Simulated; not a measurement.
**W3Si: a changed input and its effect**

System: W3Si (I4/mmm, 4 atoms in the cell).
Method of run A: DFT PBEsol, scalar-relativistic, plane waves, PAW, no spin polarisation.

The structure derives from a Materials Project entry. Text and figures count atoms from 1; the logs count them from 0 in places.

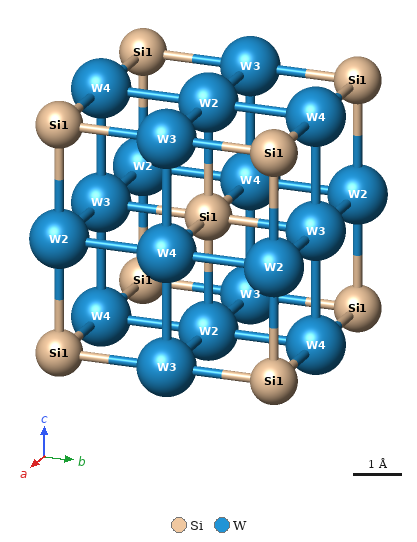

Fig. 1: The structure (ball-and-stick view of the cell 2 times as large as that of the calculation, set on its symmetry axes, seen at an oblique angle; atoms are numbered from 1 in the order of the input). An atom can appear more than once, as a periodic image.

## Input file, run A
```yaml
crystal:
  lattice:
    - [-2.4483355223, 2.4483355223, 2.5771952866]
    - [2.4483355223, -2.4483355223, 2.5771952866]
    - [2.4483355223, 2.4483355223, -2.5771952866]
  atoms:
    - { symbol: Si, position: [0.0, 0.0, 0.0] }
    - { symbol: W, position: [0.5, 0.5, 0.0] }
    - { symbol: W, position: [0.5, 0.0, 0.5] }
    - { symbol: W, position: [0.0, 0.5, 0.5] }
basis:
  ecutwfc: 420
kpoints:
  mp_grid: { grid: [14, 14, 14] }
hamiltonian:
  xc: pbesol
scf:
  occupations: { method: gaussian, width: 0.15 }
output:
  forces: true
  stress: true
  eigenvalues: true
```

Command:
```bash
dft run input.yaml --threads 2 --pin off --max-ram 5120MiB --backend cpu --events-out ev --progress --plain --runs-dir out
```

Hardware: 2 threads of Intel Xeon @ 2.50GHz (Skylake/Cascade Lake), 189 GiB of memory available, shared host.

## Output, shortened to warnings, some set-up lines, iterations and results (run A)
```
Basis set: ecut = 420 eV, 1213 PW (Γ), exchange–correlation on 60×60×60 points (8 copies of the dense FFT grid, shifted against one another)
Symmetry: 16 space group operations
k-points: 244 of 2744
Initial density: superposition of atomic densities (neutral atoms: chi_scale 0, normalization atom), corrected by the library's trained network
[...]
SCF iter   1: F=—  HF=-31385.074624 eV  |F-HF|=—  |Δ(HF+E_count)|=         —  Δρ=7.59e-3  dr2=2.78e-2  ethr=1.77e-3  ⟨swp⟩=5.0  Hψ=29220  notcnv=0
SCF iter   2: F=—  HF=-31385.070110 eV  |F-HF|=—  |Δ(HF+E_count)|=   4.51e-3  Δρ=4.07e-3  dr2=7.95e-3  ethr=6.04e-5  ⟨swp⟩=1.0  Hψ=8785  notcnv=0
SCF iter   3: F=—  HF=-31385.068695 eV  |F-HF|=—  |Δ(HF+E_count)|=   1.41e-3  Δρ=3.64e-4  dr2=4.22e-5  ethr=1.73e-5  ⟨swp⟩=2.0  Hψ=8992  notcnv=0
SCF iter   4: F=—  HF=-31385.068696 eV  |F-HF|=—  |Δ(HF+E_count)|=   6.90e-7  Δρ=4.77e-5  dr2=6.84e-7  ethr=9.18e-8  ⟨swp⟩=2.7  Hψ=12902  notcnv=0
SCF iter   5: F=-31385.068696 eV  HF=-31385.068696 eV  |F-HF|=5.12e-9  |Δ(HF+E_count)|=   9.58e-8  Δρ=9.57e-6  dr2=2.75e-8  ethr=1.49e-9  ⟨swp⟩=1.7  Hψ=9004  notcnv=0
SCF iter   6: F=-31385.068696 eV  HF=-31385.068696 eV  |F-HF|=4.00e-11  |Δ(HF+E_count)|=   6.85e-9  Δρ=1.12e-6  dr2=4.01e-10  ethr=5.98e-11  ⟨swp⟩=3.6  Hψ=22539  notcnv=0
SCF 1 converged in 6 iterations: F = -31385.068696 eV  dr2 = 4.01e-10
SCF converged after 6 iterations
Free energy (F): -31385.068696 eV
Harris-Foulkes:  -31385.068696 eV  (|F-HF|=4.00e-11)
Internal energy: -31385.024742 eV  (E = F + TS)
E sigma→0 (E₀):  -31385.046719 eV
Entropy (-TS):   -0.043954 eV (-10.989 meV/atom)
Fermi energy:    19.466237 eV
--- Per-component energies (eV) ---
  E_band       = -312.175513
  E_kinetic    = 1407.730780
  E_local      = -2427.100475  (includes V_loc(G=0)·N_el)
  E_nonlocal   = 46.434705
  E_hartree    = 907.674444
  E_xc         = -853.740513
  E_vxc        = -767.310204  (∫ρ·V_xc dr)
  E_paw        = -25810.504296  (= ΣΔE_a)
  E_vpaw       = -387.279100  (= ΣTr[D̂ρ^β])
  E_aug_tail   = -0.000178  (compensation charges beyond the density's cutoff)
  E_ewald      = -4656.216146
  E_core_change = 0.696937  (= ΣΔE_core)
  E_smearing   = -0.043954  (= −TS)
  E_closure    = 0.000000  (closes the sum)
  Σ components = -31385.068696   (vs F -31385.068696, Δ=0.00e0)
--- Forces (eV/Å), atoms counted from 1 ---
  atom   1  Si    -0.00000000     0.00000000    -0.00000000
  atom   2  W      0.00000000     0.00000000     0.00000000
  atom   3  W      0.00000000     0.00000000    -0.00000000
  atom   4  W      0.00000000     0.00000000    -0.00000000
  max |Σ_I F_I| component: 3.90e-29 eV/Å
--- Stress (GPa, compression-positive) ---
       36.064753       0.000000      -0.000000
        0.000000      36.064753      -0.000000
        0.000000       0.000000       9.783452
  P = ⅓ Tr σ = 27.3043 GPa (273.043 kbar)
```

For run B the input was changed thus:
```diff
-    - [-2.4483355223, 2.4483355223, 2.5771952866]
-    - [2.4483355223, -2.4483355223, 2.5771952866]
-    - [2.4483355223, 2.4483355223, -2.5771952866]
+    - [-2.4483355223, 2.4483355223, 2.4483355223]
+    - [2.4483355223, -2.4483355223, 2.4483355223]
+    - [2.4483355223, 2.4483355223, -2.4483355223]
```

What does this change do to the results?

With the same functional and potentials, run B lies 121.9 meV per atom higher. The pressure goes from 27.30 to 43.37 GPa. The volume per atom goes from 15.45 to 14.68 Å³. The number of SCF iterations is the same. The irreducible k-points go from 244 to 104. The plane waves at Γ go from 1213 to 1157. On the same kind of shared host run B took about 0.55 times as long.

## Output, shortened to warnings, some set-up lines, iterations and results (run B)
```
Basis set: ecut = 420 eV, 1157 PW (Γ), exchange–correlation on 60×60×60 points (8 copies of the dense FFT grid, shifted against one another)
Symmetry: 48 space group operations
k-points: 104 of 2744
Initial density: superposition of atomic densities (neutral atoms: chi_scale 0, normalization atom), corrected by the library's trained network
[...]
SCF iter   1: F=—  HF=-31384.585979 eV  |F-HF|=—  |Δ(HF+E_count)|=         —  Δρ=7.42e-3  dr2=2.08e-2  ethr=1.77e-3  ⟨swp⟩=5.0  Hψ=12580  notcnv=0
SCF iter   2: F=—  HF=-31384.582198 eV  |F-HF|=—  |Δ(HF+E_count)|=   3.78e-3  Δρ=4.03e-3  dr2=6.26e-3  ethr=4.52e-5  ⟨swp⟩=1.0  Hψ=3746  notcnv=0
SCF iter   3: F=—  HF=-31384.581086 eV  |F-HF|=—  |Δ(HF+E_count)|=   1.11e-3  Δρ=3.86e-4  dr2=4.51e-5  ethr=1.36e-5  ⟨swp⟩=2.0  Hψ=3882  notcnv=0
SCF iter   4: F=—  HF=-31384.581078 eV  |F-HF|=—  |Δ(HF+E_count)|=   8.96e-6  Δρ=4.57e-5  dr2=5.62e-7  ethr=9.79e-8  ⟨swp⟩=2.4  Hψ=4947  notcnv=0
SCF iter   5: F=-31384.581078 eV  HF=-31384.581078 eV  |F-HF|=8.26e-10  |Δ(HF+E_count)|=   4.14e-8  Δρ=8.66e-6  dr2=1.96e-8  ethr=1.22e-9  ⟨swp⟩=2.3  Hψ=4549  notcnv=0
SCF iter   6: F=-31384.581078 eV  HF=-31384.581078 eV  |F-HF|=1.56e-10  |Δ(HF+E_count)|=   1.78e-9  Δρ=1.01e-6  dr2=4.07e-10  ethr=4.27e-11  ⟨swp⟩=3.6  Hψ=9315  notcnv=0
SCF 1 converged in 6 iterations: F = -31384.581078 eV  dr2 = 4.07e-10
SCF converged after 6 iterations
Free energy (F): -31384.581078 eV
Harris-Foulkes:  -31384.581078 eV  (|F-HF|=1.56e-10)
Internal energy: -31384.538195 eV  (E = F + TS)
E sigma→0 (E₀):  -31384.559636 eV
Entropy (-TS):   -0.042883 eV (-10.721 meV/atom)
Fermi energy:    20.659644 eV
--- Per-component energies (eV) ---
  E_band       = -260.208605
  E_kinetic    = 1416.417606
  E_local      = -2317.115215  (includes V_loc(G=0)·N_el)
  E_nonlocal   = 47.973531
  E_hartree    = 876.058871
  E_xc         = -856.858573
  E_vxc        = -771.347228  (∫ρ·V_xc dr)
  E_paw        = -25811.419942  (= ΣΔE_a)
  E_vpaw       = -388.255413  (= ΣTr[D̂ρ^β])
  E_aug_tail   = -0.000183  (compensation charges beyond the density's cutoff)
  E_ewald      = -4740.291227
  E_core_change = 0.696937  (= ΣΔE_core)
  E_smearing   = -0.042883  (= −TS)
  E_closure    = -0.000000  (closes the sum)
  Σ components = -31384.581078   (vs F -31384.581078, Δ=0.00e0)
--- Forces (eV/Å), atoms counted from 1 ---
  atom   1  Si    -0.00000000     0.00000000     0.00000000
  atom   2  W      0.00000000    -0.00000000     0.00000000
  atom   3  W      0.00000000     0.00000000     0.00000000
  atom   4  W     -0.00000000    -0.00000000    -0.00000000
  max |Σ_I F_I| component: 4.96e-29 eV/Å
--- Stress (GPa, compression-positive) ---
       43.373619       0.000000      -0.000000
        0.000000      43.373619       0.000000
        0.000000      -0.000000      43.373619
  P = ⅓ Tr σ = 43.3736 GPa (433.736 kbar)
```

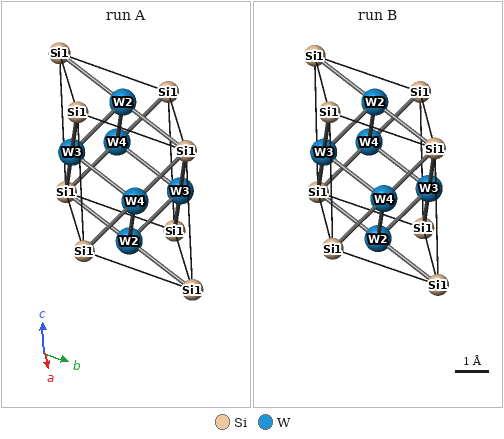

Fig. 2: The two input geometries at one scale (ball-and-stick view of the cell of the calculation, seen at an oblique angle). The atoms keep their places relative to the cell (all moves are under 0.005 Å). The drawn cell changes as follows: a = b = c 4.316 → 4.241 Å (−1.8 %), α 110.9° → 109.5°, β 110.9° → 109.5°, γ 106.7° → 109.5°; the volume changes by −5.0 %. Among the contacts that change: Si1–W2 2.577 → 2.448 Å, W3–W4 2.577 → 2.448 Å.

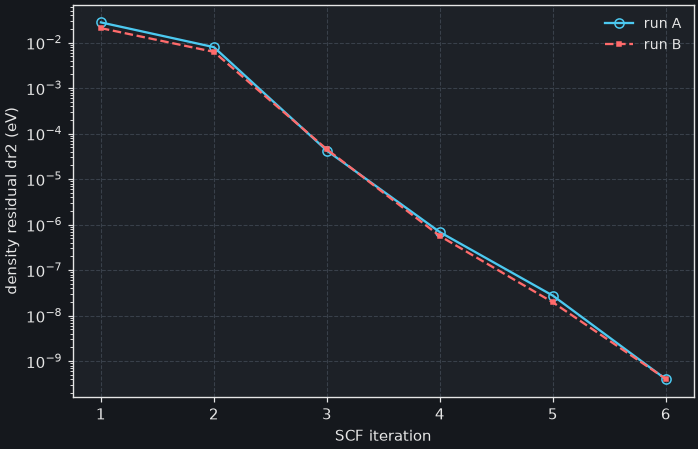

Fig. 3: Convergence of the two runs: density residual dr2 against the SCF iteration. Run A takes 6 iterations in all, and run B takes 6.

## The two runs side by side

```tsv
quantity	run A	run B
outcome	converged	converged
free energy per atom (eV)	−7846.2672	−7846.1453
energy per atom, smearing taken to zero (eV)	−7846.2617	−7846.1399
gap on the mesh (eV)	0.00	0.00
pressure (GPa)	27.30	43.37
volume per atom (Å³)	15.45	14.68
largest force (eV/Å)	0.000	0.000
SCF iterations	6	6
irreducible k-points	244	104
plane waves at Γ	1213	1157
wall time (shared host)	15 s	8.2 s
```

For both runs: Spin–orbit coupling is left out, which matters for W. For run B: The cell is under a pressure of 43 GPa at this level, so it is not at its volume of zero pressure.
